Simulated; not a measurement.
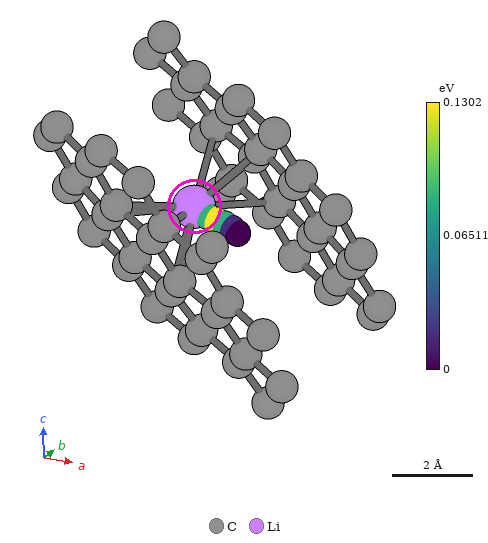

A search for the minimum-energy path of a defect cell of composition LiC32 (33 atoms in the cell) by the nudged elastic band. Images are numbered from 0 (start) to 6 (end). The start is drawn whole; smaller spheres mark the moving atoms (Li) in the later images, joined by lines and coloured by the energy of the image relative to the start. Style: ball-and-stick. Shown: the atoms within 4.9 Å of the middle of the path, slightly off an axis. The moving atom is ringed, with any periodic copies. Bonds to atoms that aren't drawn are left out.

Method: DFT PBE+D3(BJ), scalar-relativistic, plane waves, PAW. Settings: plane-wave cutoff 420 eV; k-point mesh 2 × 2 × 2; Gaussian smearing 0.02 eV; 5 movable images; climbing image.

### What moves, how far, and at what cost in energy?

The Li atom travels furthest, 1.44 Å from end to end, along [3 −1 −1], on a straight line. At the highest image its nearest neighbour (C) is 2.02 Å away, against 2.01 Å at the start, and the surrounding atoms stand up to 0.05 Å off the mean of their end positions. The two ends have the same energy, and the highest point, image 3, lies 0.130 eV above the start. The band is converged.

Limits of the set-up: the k-point mesh may be coarse for a cell with partly filled bands; the periodic images lie only 6.6 Å apart, so the values are limited by the cell's size.

Cost: 2.3 min on 4 threads of Arm Neoverse V1, with other jobs on the host, peak memory 1.4 GiB.
